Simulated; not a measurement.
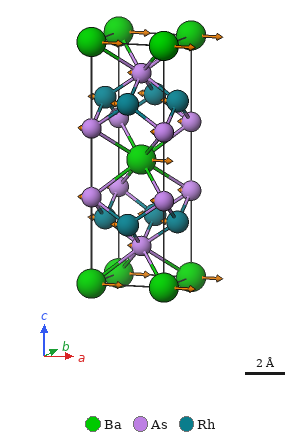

The lowest optical mode of a crystal of BaAs₂Rh₂, space group I4/mmm (No. 139), at the zone centre. The orange arrows are the displacements of the atoms (eigenvector over the root of the mass), of arbitrary overall length and sign. The picture is a ball-and-stick view of the conventional cell (2 times the calculation's cell), seen slightly off an axis. Lengths and directions refer to the drawn axes.

Computed with DFT LDA, scalar-relativistic, plane waves, PAW.

Input
```yaml
crystal:
  lattice:
    - [-1.9993512079, 1.9993512079, 6.3143327802]
    - [1.9993512079, -1.9993512079, 6.3143327802]
    - [1.9993512079, 1.9993512079, -6.3143327802]
  atoms:
    - { symbol: Ba, position: [0.0, 0.0, 0.0] }
    - { symbol: As, position: [0.3576315674, 0.3576315674, 0.0] }
    - { symbol: As, position: [0.6423684326, 0.6423684326, 0.0] }
    - { symbol: Rh, position: [0.75, 0.25, 0.5] }
    - { symbol: Rh, position: [0.25, 0.75, 0.5] }
basis:
  ecutwfc: 420
kpoints:
  mp_grid: { grid: [12, 12, 12] }
hamiltonian:
  xc: lda
scf:
  occupations: { method: fermi_dirac, width: 0.15 }
output:
  eigenvalues: true
phonons:
  method: dfpt
  eigenvectors: true
```

Launched with:
```bash
dft run input.yaml --threads 2 --pin off --max-ram 6144MiB --backend cpu --events-out ev --progress --plain --runs-dir out
```

The frequencies depend somewhat on the k-mesh and the smearing.

Question: Is this crystal at a minimum with respect to the drawn distortion?

Answer: Yes: this softest mode has a real frequency, and so have all others here. That speaks for this wave vector alone: the rest of the zone isn't judged here. This is the E_u mode (doubly degenerate; one member of the set is drawn) at 84 cm⁻¹, the lowest optical level, infrared-active by symmetry. The Ba sublattice moves against the Rh and As sublattices, along a; the kinetic energy is shared as Ba 72 %, Rh 21 %, As 7 %. In this calculation the crystal has no gap, so free carriers would screen its infrared response.

Run time: the LDA phonon run behind this took 22 min of wall time on 2 threads of Intel Xeon at 2.5 GHz (Skylake/Cascade Lake), with a peak memory of 4 GiB. The host was shared, and the program was a development build.
